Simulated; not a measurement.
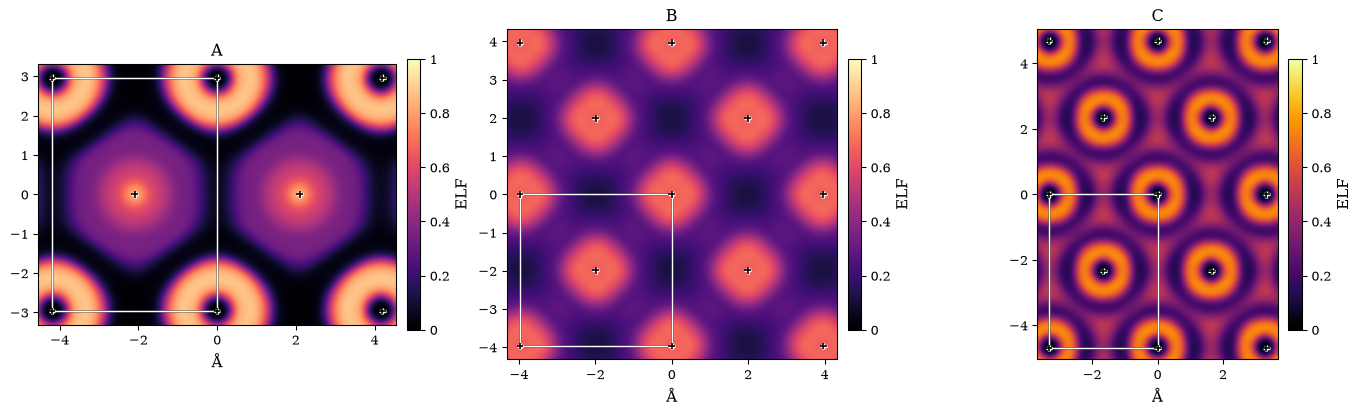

The ELF of 3 systems, each on a plane through atoms (crosses mark nuclei in the plane).

Theory: DFT PBE, scalar-relativistic, plane waves, PAW.

System 1: Pt, the (100) plane of the conventional cell. Space group Fm-3m.

```yaml
crystal:
  lattice:
    - [3.97011, 0.00000, 0.00000]
    - [0.00000, 3.97011, 0.00000]
    - [0.00000, 0.00000, 3.97011]
  atoms:
    - { symbol: Pt, position: [0.00000, 0.00000, 0.00000] }
    - { symbol: Pt, position: [0.50000, 0.50000, 0.00000] }
    - { symbol: Pt, position: [0.50000, 0.00000, 0.50000] }
    - { symbol: Pt, position: [0.00000, 0.50000, 0.50000] }
```

System 2: RbAu, the (11̄0) plane of the conventional cell. Space group Pm-3m.

System 3: Ta, the (101̄) plane of the conventional cell. Space group Im-3m; computed without spin polarisation.

```
Ta
1.0
     3.31879    0.00000    0.00000
     0.00000    3.31879    0.00000
     0.00000    0.00000    3.31879
Ta
2
Direct
  0.00000 0.00000 0.00000
  0.50000 0.50000 0.50000
```

### Which map belongs to which system?

Panel A is system 2, RbAu: the plane holds Rb and Au. Rb–Au (3.63 Å): the ELF is about 0.05 at the midpoint (no shared electron pair shows on this line). Panel B is system 1, Pt: the plane holds Pt. Pt–Pt (2.81 Å): the ELF is about 0.30 at the midpoint: no localised pair shows between them. Panel C is system 3, Ta: the plane holds Ta. Ta–Ta (2.87 Å): the ELF is about 0.30 at the midpoint.

Wall times: PBE single point, 6 s on one thread of Intel Xeon 6975P-C (Granite Rapids); PBE cell relaxation (2 runs), 13 to 24 s each on one thread of Arm Neoverse V1. Launch command: `dft run input.yaml --threads 1 --pin off --max-ram 2560MiB --backend cpu --events-out ev --progress --plain --runs-dir out`. This isn't a like-for-like benchmark. The hosts were shared with other jobs. The program was a development build.
